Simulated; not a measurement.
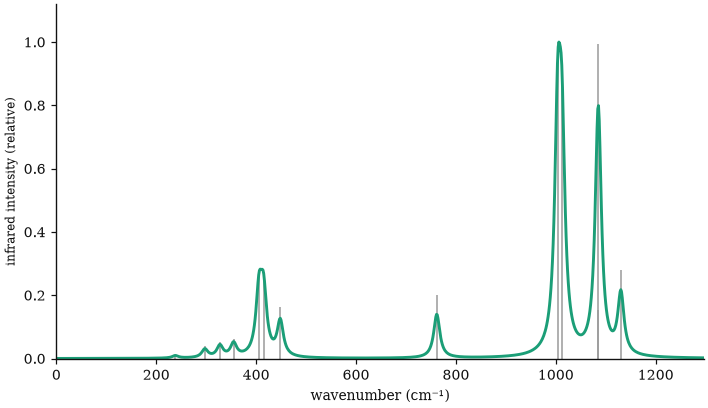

Caption: Infrared spectrum of the zone-centre phonons for SiO₂, space group Fddd (No. 70). Lines are broadened by Lorentzians of 15 cm⁻¹ full width; the spectrum is scaled to its strongest line. These are zero-field (TO) frequencies; inactive modes don't show. Modes with imaginary frequency are left out of the spectrum.

One mode is imaginary, the softest at 33.9i cm⁻¹, so the structure is dynamically unstable. The strongest infrared line is at 1003.9 cm⁻¹, followed by 1085.0 (99 % of it), 1012.1 (88 % of it) and 1130.2 (28 % of it).

How it was computed, with an electronic-structure code: infrared-active and silent optical phonons at the zone centre of an insulator with atoms at rest in the given cell, intensity summed over the level, zero macroscopic field, imaginary frequencies are negative; PAW. Level: PBE, no spin polarisation.

wave cutoff 420 eV; k mesh 6×6×6; occupations fixed; pressure 0 GPa.

The given structure:
```cif
data_structure
_symmetry_space_group_name_H-M 'P 1'
_symmetry_Int_Tables_number 1
_cell_length_a 8.8226
_cell_length_b 7.7995
_cell_length_c 5.3225
_cell_angle_alpha 82.161
_cell_angle_beta 61.137
_cell_angle_gamma 36.701
_cell_volume 168.29
loop_
_atom_site_label
_atom_site_type_symbol
_atom_site_fract_x
_atom_site_fract_y
_atom_site_fract_z
_atom_site_occupancy
Si1 Si 0.56316 0.56316 0.93684 1
Si2 Si 0.31316 0.31316 0.68684 1
Si3 Si 0.68684 0.68684 0.31316 1
Si4 Si 0.93684 0.93684 0.56316 1
O1 O 0.62500 0.12500 0.62500 1
O2 O 0.62500 0.62500 0.12500 1
O3 O 0.62500 0.62500 0.62500 1
O4 O 0.12500 0.62500 0.62500 1
O5 O 0.18622 0.81378 0.18622 1
O6 O 0.81378 0.18622 0.81378 1
O7 O 0.43622 0.06378 0.43622 1
O8 O 0.06378 0.43622 0.06378 1
```

Cost: the PBE phonon run behind this took 6.7 min (wall time) on 4 threads of Arm Neoverse V2, with a peak memory of 3.5 GiB. Launch command: `dft run input.yaml --threads 4 --pin off --max-ram 12288MiB --backend cpu --events-out ev --progress --plain --runs-dir out`. The host was shared with other jobs. The program was a development build.
